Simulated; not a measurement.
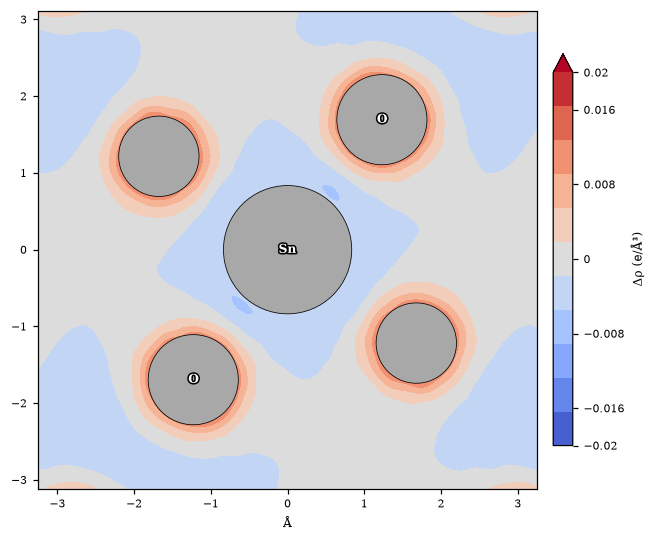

SnO2. Difference of the valence pseudo-densities of two functionals at the same geometry, on the (010) plane of the calculation cell: one of PBE and PBEsol less the other.

Space group P4₂/mnm; a structure taken from a database or generated by program, which may or may not match a known phase.

Both computed with an electronic-structure code (plane waves, PAW), on the same k-point mesh. Grey discs cover the atomic cores.

### Which was subtracted from which, and what does the map show?

It is PBE less PBEsol. Against PBEsol, PBE gives less density around Sn (−0.004 e/Å³ on average at 1.0 Å from the nucleus) and a change of −0.005 e/Å³ at the midpoint of Sn–O.

Time and hardware: of two timed runs behind this, the shorter needed 2.5 min of wall time and the longer 3.2 min, on one thread of Arm Neoverse V2. Shared hosts; development build.
